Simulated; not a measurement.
Consider this structure.

```yaml
crystal:
  lattice:
    - [5.47382, 0.00000, 0.00000]
    - [0.00000, 5.47559, 0.00000]
    - [0.00000, 0.00000, 10.22196]
  atoms:
    - { symbol: Sn, position: [0.50000, 0.76345, 0.86386] }
    - { symbol: Sn, position: [0.50000, 0.23655, 0.13614] }
    - { symbol: Sn, position: [0.50000, 0.73655, 0.36386] }
    - { symbol: Sn, position: [0.50000, 0.26345, 0.63614] }
    - { symbol: O, position: [0.25000, 0.98806, 0.25000] }
    - { symbol: O, position: [0.75000, 0.01194, 0.75000] }
    - { symbol: O, position: [0.25000, 0.01194, 0.75000] }
    - { symbol: O, position: [0.75000, 0.98806, 0.25000] }
    - { symbol: Sn, position: [0.00000, 0.26345, 0.86386] }
    - { symbol: Sn, position: [0.00000, 0.73655, 0.13614] }
    - { symbol: Sn, position: [0.00000, 0.23655, 0.36386] }
    - { symbol: Sn, position: [0.00000, 0.76345, 0.63614] }
    - { symbol: O, position: [0.75000, 0.48806, 0.25000] }
    - { symbol: O, position: [0.25000, 0.51194, 0.75000] }
    - { symbol: O, position: [0.75000, 0.51194, 0.75000] }
    - { symbol: O, position: [0.25000, 0.48806, 0.25000] }
```

Work out the structure from the coordinates.

Its composition is SnO. It belongs to space group Cmce (No. 64) and has a base-centred orthorhombic lattice. In the cell are 8 Sn, 8 O, which makes 8 formula units. Each Sn atom is coordinated by four O at 2.25 to 2.26 Å. The coordination shell of O holds four Sn in a distorted tetrahedral arrangement at 2.25 to 2.26 Å. The contacts within bonding distance build SnO layers parallel to (001).

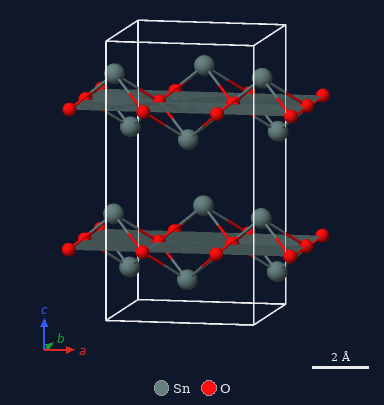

The figure gives a polyhedral picture of the atoms, viewed slightly off an axis. Atoms at the boundary of the conventional unit cell (the box) are drawn once for each face, edge or corner they touch. Some atoms of the next cells are drawn as well.

Provenance: a structure listed in the Materials Project. Earlier steps of the study may have refined or changed the cell and positions. A calculation with the program used it as input.

The PBE single point behind this (8 atoms in its input) took 10 s of wall time on 2 threads of Intel Xeon at 2.5 GHz (Skylake/Cascade Lake), with a peak memory of 0.51 GiB. The command was `dft run input.yaml --threads 2 --pin off --max-ram 5120MiB --backend cpu --events-out ev --progress --plain --runs-dir out`. The host was shared, and the program was a development build.
